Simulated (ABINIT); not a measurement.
Geometry relaxation of Ti (part 2 of 3)

The same run, continued: Ti (P6/mmm, 3 atoms in the cell); Kohn-Sham DFT of a periodic cell, LDA, JTH PAW LDA v2.0, no spin polarisation (ABINIT 10.8.3); cutoff 408.17 eV, 7×7×9 k-mesh, fermi-dirac of 0.05 eV. The structure derives from a Materials Project entry.

Geometry of the input (Å; fractional positions):
```
4.5674  0.0000  0.0000
-2.2837  3.9555  0.0000
0.0000  0.0000  2.8262
Ti 0.6667  0.3333  0.5000
Ti 0.3333  0.6667  0.5000
Ti 0.0000  0.0000  0.0000
```

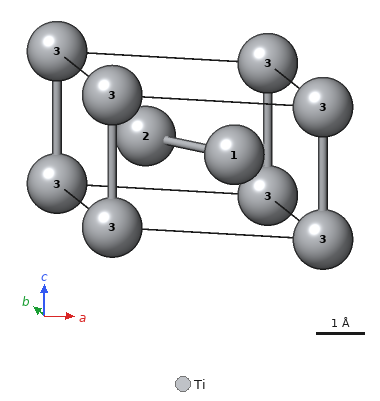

*The structure as given in the input (ball-and-stick view of the cell of the calculation, seen slightly off an axis; atoms are numbered from 1 in the order of the input). An atom can appear more than once, as a periodic image.*

The program's output, continued
```
--- !ResultsGS
iteration_state: {dtset: 1, itime: 2, icycle: 1, }
comment   : Summary of ground state results
lattice_vectors:
- [  8.5615641,   0.0000000,   0.0000000, ]
- [ -4.2807821,   7.4145320,   0.0000000, ]
- [  0.0000000,   0.0000000,   5.3005258, ]
lattice_lengths: [   8.56156,    8.56156,    5.30053, ]
lattice_angles: [ 90.000,  90.000, 120.000, ] # degrees, (23, 13, 12)
lattice_volume:   3.3647733E+02
convergence: {deltae: -5.323E-11, res2:  7.647E-10, residm:  1.677E-04, diffor: null, }
etotal    :  -1.76183599E+02
entropy   :   0.00000000E+00
fermie    :   2.89612051E-01
cartesian_stress_tensor: # hartree/bohr^3
- [  1.85618592E-04,   0.00000000E+00,   0.00000000E+00, ]
- [  0.00000000E+00,   1.85618592E-04,   0.00000000E+00, ]
- [  0.00000000E+00,   0.00000000E+00,   1.66657269E-04, ]
pressure_GPa:  -5.2751E+00
xred      :
- [  6.6667E-01,   3.3333E-01,   5.0000E-01, Ti]
- [  3.3333E-01,   6.6667E-01,   5.0000E-01, Ti]
- [ -3.7007E-17,  -5.5511E-17,   0.0000E+00, Ti]
cartesian_forces: # hartree/bohr
- [ -5.24173151E-30,  -3.02631510E-29,  -0.00000000E+00, ]
- [  2.62086575E-30,   2.87499934E-29,  -0.00000000E+00, ]
- [  2.62086575E-30,   1.51315755E-30,  -0.00000000E+00, ]
force_length_stats: {min:   3.02631510E-30, max:   3.07137437E-29, mean:   2.08697550E-29, }
...

 Integrated electronic density in atomic spheres:
 ------------------------------------------------
 Atom  Sphere_radius  Integrated_density
    1        2.30803         10.26937926
    2        2.30803         10.26937926
    3        2.30803         10.14800021

---OUTPUT-----------------------------------------------------------------------

 Cartesian coordinates (xcart) [bohr]
  4.28078206019694E+00  2.47151067479354E+00  2.65026289068459E+00
  6.44074064488805E-16  4.94302134958709E+00  2.65026289068459E+00
 -7.92103801105492E-17 -4.11589208514398E-16  0.00000000000000E+00
 Reduced coordinates (xred)
  6.66666666666667E-01  3.33333333333333E-01  5.00000000000000E-01
  3.33333333333333E-01  6.66666666666667E-01  5.00000000000000E-01
 -3.70074341541719E-17 -5.55111512312578E-17  0.00000000000000E+00
 Cartesian forces (fcart) [Ha/bohr]; max,rms= 3.02632E-29 1.40867E-29 (free atoms)
 -5.24173150546256E-30 -3.02631509570257E-29 -0.00000000000000E+00
  2.62086575273128E-30  2.87499934091744E-29 -0.00000000000000E+00
  2.62086575273128E-30  1.51315754785128E-30 -0.00000000000000E+00
 Gradient of E wrt nuclear positions in reduced coordinates (gred)
  4.48774203859064E-29  2.01948391736579E-28  0.00000000000000E+00
 -2.24387101929532E-29 -2.01948391736579E-28 -0.00000000000000E+00
 -2.24387101929532E-29  4.31746678074726E-46 -0.00000000000000E+00
 Scale of Primitive Cell (acell) [bohr]
  8.56156412039388E+00  8.56156412038536E+00  5.30052578136918E+00
 Real space primitive translations (rprimd) [bohr]
  8.56156412039388E+00  0.00000000000000E+00  0.00000000000000E+00
 -4.28078206019694E+00  7.41453202438063E+00  0.00000000000000E+00
  0.00000000000000E+00  0.00000000000000E+00  5.30052578136918E+00
 Unitary Cell Volume (ucvol) [Bohr^3]=  3.36477330748845E+02
 Angles (23,13,12)= [degrees]
  9.00000000000000E+01  9.00000000000000E+01  1.20000000000033E+02
 Lengths [Bohr]
  8.56156412039388E+00  8.56156412038536E+00  5.30052578136918E+00
 Stress tensor in cartesian coordinates (strten) [Ha/bohr^3]
  1.85618591601232E-04  0.00000000000000E+00  0.00000000000000E+00
  0.00000000000000E+00  1.85618591664667E-04  0.00000000000000E+00
  0.00000000000000E+00  0.00000000000000E+00  1.66657269134340E-04
 Total energy (etotal) [Ha]= -1.76183599310772E+02

 Difference of energy with previous step (new-old):
           Absolute (Ha)=-1.79723E-03
           Relative     =-1.02010E-05

--- Iteration: ( 3/60) Internal Cycle: (1/1)
--------------------------------------------------------------------------------

---SELF-CONSISTENT-FIELD CONVERGENCE--------------------------------------------

--- !BeginCycle
iteration_state: {dtset: 1, itime: 3, icycle: 1, }
solver: {iscf: 17, nstep: 100, nline: 4, wfoptalg: 10, }
tolerances: {tolvrs: 1.00E-09, }
...

     iter   Etot(hartree)      deltaE(h)  residm     nres2
 ETOT  1  -176.23841921028    -1.762E+02 1.556E+00 1.598E+01
 ETOT  2  -176.20831575749     3.010E-02 1.802E-02 1.002E+01
 ETOT  3  -176.22896019323    -2.064E-02 3.763E-02 1.981E+01
 ETOT  4  -176.18358672193     4.537E-02 1.560E-02 1.325E-01
 ETOT  5  -176.18509862790    -1.512E-03 2.239E-03 8.460E-02
 ETOT  6  -176.18496404162     1.346E-04 8.650E-05 1.648E-03
 ETOT  7  -176.18496933399    -5.292E-06 7.154E-05 2.234E-04
 ETOT  8  -176.18496941793    -8.394E-08 8.240E-06 1.144E-05
 ETOT  9  -176.18496945695    -3.903E-08 4.216E-05 3.691E-07
 ETOT 10  -176.18496946323    -6.277E-09 6.584E-06 2.619E-08
 ETOT 11  -176.18496946378    -5.492E-10 3.309E-05 1.162E-08
 ETOT 12  -176.18496946383    -4.877E-11 5.517E-06 2.637E-10

 At SCF step   12       nres2   =  2.64E-10 < tolvrs=  1.00E-09 =>converged.

 Cartesian components of stress tensor (hartree/bohr^3)
  sigma(1 1)= -7.53064107E-06  sigma(3 2)=  0.00000000E+00
  sigma(2 2)= -7.53064100E-06  sigma(3 1)=  0.00000000E+00
  sigma(3 3)= -2.74972223E-05  sigma(2 1)=  0.00000000E+00

--- !ResultsGS
iteration_state: {dtset: 1, itime: 3, icycle: 1, }
comment   : Summary of ground state results
lattice_vectors:
- [  8.4207138,   0.0000000,   0.0000000, ]
- [ -4.2103569,   7.2925521,   0.0000000, ]
- [  0.0000000,   0.0000000,   5.2222698, ]
lattice_lengths: [   8.42071,    8.42071,    5.22227, ]
lattice_angles: [ 90.000,  90.000, 120.000, ] # degrees, (23, 13, 12)
lattice_volume:   3.2069172E+02
convergence: {deltae: -4.877E-11, res2:  2.637E-10, residm:  5.517E-06, diffor: null, }
etotal    :  -1.76184969E+02
entropy   :   0.00000000E+00
fermie    :   3.08698613E-01
cartesian_stress_tensor: # hartree/bohr^3
- [ -7.53064107E-06,   0.00000000E+00,   0.00000000E+00, ]
- [  0.00000000E+00,  -7.53064100E-06,   0.00000000E+00, ]
- [  0.00000000E+00,   0.00000000E+00,  -2.74972223E-05, ]
pressure_GPa:   4.1737E-01
xred      :
- [  6.6667E-01,   3.3333E-01,   5.0000E-01, Ti]
- [  3.3333E-01,   6.6667E-01,   5.0000E-01, Ti]
- [ -3.7007E-17,  -5.5511E-17,   0.0000E+00, Ti]
cartesian_forces: # hartree/bohr
- [  1.06588162E-29,   2.15385465E-29,  -0.00000000E+00, ]
- [ -5.32940811E-30,  -6.15387042E-30,  -0.00000000E+00, ]
- [ -5.32940811E-30,  -1.53846760E-29,  -0.00000000E+00, ]
force_length_stats: {min:   8.14080536E-30, max:   2.40316322E-29, mean:   1.61513494E-29, }
...

 Integrated electronic density in atomic spheres:
 ------------------------------------------------
 Atom  Sphere_radius  Integrated_density
    1        2.30803         10.35321271
    2        2.30803         10.35321271
    3        2.30803         10.22555366

---OUTPUT-----------------------------------------------------------------------

 Cartesian coordinates (xcart) [bohr]
  4.21035689616602E+00  2.43085068738263E+00  2.61113488866277E+00
  3.89238449187005E-17  4.86170137476525E+00  2.61113488866277E+00
 -7.79072528002063E-17 -4.04817960383708E-16  0.00000000000000E+00
 Reduced coordinates (xred)
  6.66666666666667E-01  3.33333333333333E-01  5.00000000000000E-01
  3.33333333333333E-01  6.66666666666667E-01  5.00000000000000E-01
 -3.70074341541707E-17 -5.55111512312572E-17  0.00000000000000E+00
 Cartesian forces (fcart) [Ha/bohr]; max,rms= 2.15385E-29 1.00492E-29 (free atoms)
  1.06588162221526E-29  2.15385464528875E-29 -0.00000000000000E+00
 -5.32940811107630E-30 -6.15387041511071E-30 -0.00000000000000E+00
 -5.32940811107630E-30 -1.53846760377768E-29 -0.00000000000000E+00
 Gradient of E wrt nuclear positions in reduced coordinates (gred)
 -8.97548407718129E-29 -1.12193550964766E-28 -0.00000000000000E+00
  4.48774203859065E-29  2.24387101929532E-29  0.00000000000000E+00
  4.48774203859065E-29  8.97548407718129E-29  0.00000000000000E+00
 Scale of Primitive Cell (acell) [bohr]
  8.42071379233205E+00  8.42071379232367E+00  5.22226977732554E+00
 Real space primitive translations (rprimd) [bohr]
  8.42071379233205E+00  0.00000000000000E+00  0.00000000000000E+00
 -4.21035689616602E+00  7.29255206214788E+00  0.00000000000000E+00
  0.00000000000000E+00  0.00000000000000E+00  5.22226977732554E+00
 Unitary Cell Volume (ucvol) [Bohr^3]=  3.20691720882633E+02
 Angles (23,13,12)= [degrees]
  9.00000000000000E+01  9.00000000000000E+01  1.20000000000033E+02
 Lengths [Bohr]
  8.42071379233205E+00  8.42071379232367E+00  5.22226977732554E+00
 Stress tensor in cartesian coordinates (strten) [Ha/bohr^3]
 -7.53064106852330E-06  0.00000000000000E+00  0.00000000000000E+00
  0.00000000000000E+00 -7.53064099925579E-06  0.00000000000000E+00
  0.00000000000000E+00  0.00000000000000E+00 -2.74972223054532E-05
 Total energy (etotal) [Ha]= -1.76184969463827E+02

 Difference of energy with previous step (new-old):
           Absolute (Ha)=-1.37015E-03
           Relative     =-7.77682E-06

--- Iteration: ( 4/60) Internal Cycle: (1/1)
--------------------------------------------------------------------------------

---SELF-CONSISTENT-FIELD CONVERGENCE--------------------------------------------

--- !BeginCycle
iteration_state: {dtset: 1, itime: 4, icycle: 1, }
solver: {iscf: 17, nstep: 100, nline: 4, wfoptalg: 10, }
tolerances: {tolvrs: 1.00E-09, }
...

     iter   Etot(hartree)      deltaE(h)  residm     nres2
 ETOT  1  -176.18522758144    -1.762E+02 1.561E-05 7.177E-02
 ETOT  2  -176.18505541966     1.722E-04 4.463E-06 3.284E-02
 ETOT  3  -176.18517371662    -1.183E-04 1.469E-04 1.260E-01
 ETOT  4  -176.18497340068     2.003E-04 1.099E-04 2.709E-03
 ETOT  5  -176.18497806632    -4.666E-06 7.169E-06 3.881E-05
 ETOT  6  -176.18497834041    -2.741E-07 1.331E-05 1.688E-05
 ETOT  7  -176.18497834949    -9.077E-09 3.500E-06 5.762E-06
 ETOT  8  -176.18497834207     7.414E-09 1.312E-05 4.860E-08
 ETOT  9  -176.18497834244    -3.611E-10 2.652E-06 6.088E-09
 ETOT 10  -176.18497834246    -1.975E-11 1.298E-05 3.456E-09
 ETOT 11  -176.18497834245     1.961E-12 2.002E-06 1.833E-11

 At SCF step   11       nres2   =  1.83E-11 < tolvrs=  1.00E-09 =>converged.

 Cartesian components of stress tensor (hartree/bohr^3)
  sigma(1 1)=  5.63279017E-06  sigma(3 2)=  0.00000000E+00
  sigma(2 2)=  5.63279024E-06  sigma(3 1)=  0.00000000E+00
  sigma(3 3)= -1.05277060E-05  sigma(2 1)=  0.00000000E+00

--- !ResultsGS
iteration_state: {dtset: 1, itime: 4, icycle: 1, }
comment   : Summary of ground state results
lattice_vectors:
- [  8.4286571,   0.0000000,   0.0000000, ]
- [ -4.2143286,   7.2994312,   0.0000000, ]
- [  0.0000000,   0.0000000,   5.2295635, ]
lattice_lengths: [   8.42866,    8.42866,    5.22956, ]
lattice_angles: [ 90.000,  90.000, 120.000, ] # degrees, (23, 13, 12)
lattice_volume:   3.2174577E+02
convergence: {deltae:  1.961E-12, res2:  1.833E-11, residm:  2.002E-06, diffor: null, }
etotal    :  -1.76184978E+02
entropy   :   0.00000000E+00
fermie    :   3.07393137E-01
cartesian_stress_tensor: # hartree/bohr^3
- [  5.63279017E-06,   0.00000000E+00,   0.00000000E+00, ]
- [  0.00000000E+00,   5.63279024E-06,   0.00000000E+00, ]
- [  0.00000000E+00,   0.00000000E+00,  -1.05277060E-05, ]
pressure_GPa:  -7.2363E-03
xred      :
- [  6.6667E-01,   3.3333E-01,   5.0000E-01, Ti]
- [  3.3333E-01,   6.6667E-01,   5.0000E-01, Ti]
- [ -3.7007E-17,  -5.5511E-17,   0.0000E+00, Ti]
cartesian_forces: # hartree/bohr
- [ -2.66219278E-30,   4.61105316E-30,  -0.00000000E+00, ]
- [ -2.66219278E-30,   4.61105316E-30,  -0.00000000E+00, ]
- [  5.32438557E-30,  -9.22210632E-30,  -0.00000000E+00, ]
force_length_stats: {min:   5.32438557E-30, max:   1.06487711E-29, mean:   7.09918076E-30, }
...

 Integrated electronic density in atomic spheres:
 ------------------------------------------------
 Atom  Sphere_radius  Integrated_density
    1        2.30803         10.33304162
    2        2.30803         10.33304162
    3        2.30803         10.20694124

---OUTPUT-----------------------------------------------------------------------

 Cartesian coordinates (xcart) [bohr]
  4.21432856495388E+00  2.43314373142642E+00  2.61478174202532E+00
  3.96587512744447E-17  4.86628746285285E+00  2.61478174202532E+00
 -7.79807434357857E-17 -4.05199828927807E-16  0.00000000000000E+00
 Reduced coordinates (xred)
  6.66666666666667E-01  3.33333333333333E-01  5.00000000000000E-01
  3.33333333333333E-01  6.66666666666667E-01  5.00000000000000E-01
 -3.70074341541722E-17 -5.55111512312591E-17  0.00000000000000E+00
 Cartesian forces (fcart) [Ha/bohr]; max,rms= 9.22211E-30 4.34734E-30 (free atoms)
 -2.66219278434438E-30  4.61105316203383E-30 -0.00000000000000E+00
 -2.66219278434438E-30  4.61105316203383E-30 -0.00000000000000E+00
  5.32438556868875E-30 -9.22210632406766E-30 -0.00000000000000E+00
 Gradient of E wrt nuclear positions in reduced coordinates (gred)
  2.24387101929532E-29 -4.48774203859064E-29 -0.00000000000000E+00
  2.24387101929532E-29 -4.48774203859064E-29 -0.00000000000000E+00
 -4.48774203859065E-29  8.97548407718129E-29 -0.00000000000000E+00
 Scale of Primitive Cell (acell) [bohr]
  8.42865712990776E+00  8.42865712989938E+00  5.22956348405064E+00
 Real space primitive translations (rprimd) [bohr]
  8.42865712990776E+00  0.00000000000000E+00  0.00000000000000E+00
 -4.21432856495388E+00  7.29943119427927E+00  0.00000000000000E+00
  0.00000000000000E+00  0.00000000000000E+00  5.22956348405064E+00
 Unitary Cell Volume (ucvol) [Bohr^3]=  3.21745770155962E+02
 Angles (23,13,12)= [degrees]
  9.00000000000000E+01  9.00000000000000E+01  1.20000000000033E+02
 Lengths [Bohr]
  8.42865712990776E+00  8.42865712989938E+00  5.22956348405064E+00
 Stress tensor in cartesian coordinates (strten) [Ha/bohr^3]
  5.63279016933468E-06  0.00000000000000E+00  0.00000000000000E+00
  0.00000000000000E+00  5.63279023819974E-06  0.00000000000000E+00
  0.00000000000000E+00  0.00000000000000E+00 -1.05277059860263E-05
 Total energy (etotal) [Ha]= -1.76184978342454E+02

 Difference of energy with previous step (new-old):
           Absolute (Ha)=-8.87863E-06
           Relative     =-5.03938E-08

--- Iteration: ( 5/60) Internal Cycle: (1/1)
--------------------------------------------------------------------------------

---SELF-CONSISTENT-FIELD CONVERGENCE--------------------------------------------

--- !BeginCycle
iteration_state: {dtset: 1, itime: 5, icycle: 1, }
solver: {iscf: 17, nstep: 100, nline: 4, wfoptalg: 10, }
tolerances: {tolvrs: 1.00E-09, }
...

     iter   Etot(hartree)      deltaE(h)  residm     nres2
 ETOT  1  -176.18498310567    -1.762E+02 4.948E-06 1.144E-03
 ETOT  2  -176.18498057662     2.529E-06 2.604E-06 2.838E-04
 ETOT  3  -176.18498457640    -4.000E-06 1.133E-05 2.858E-03
 ETOT  4  -176.18497987047     4.706E-06 3.729E-06 1.426E-05
 ETOT  5  -176.18498000868    -1.382E-07 8.568E-06 2.761E-07
 ETOT  6  -176.18498001434    -5.661E-09 3.080E-06 9.795E-08
 ETOT  7  -176.18498001459    -2.561E-10 8.334E-06 1.761E-08
 ETOT  8  -176.18498001459     6.338E-12 2.933E-06 4.057E-10

 At SCF step    8       nres2   =  4.06E-10 < tolvrs=  1.00E-09 =>converged.

 Cartesian components of stress tensor (hartree/bohr^3)
  sigma(1 1)=  5.34177752E-06  sigma(3 2)=  0.00000000E+00
  sigma(2 2)=  5.34177758E-06  sigma(3 1)=  0.00000000E+00
  sigma(3 3)= -7.19287076E-06  sigma(2 1)=  0.00000000E+00
```

Time and hardware: the LDA cell relaxation behind this (3 atoms in its input) took 4 min of wall time on one thread of Arm Neoverse V1. The command was `abinit run.abi > log 2>&1`. The host was shared with other jobs, which can slow a run.
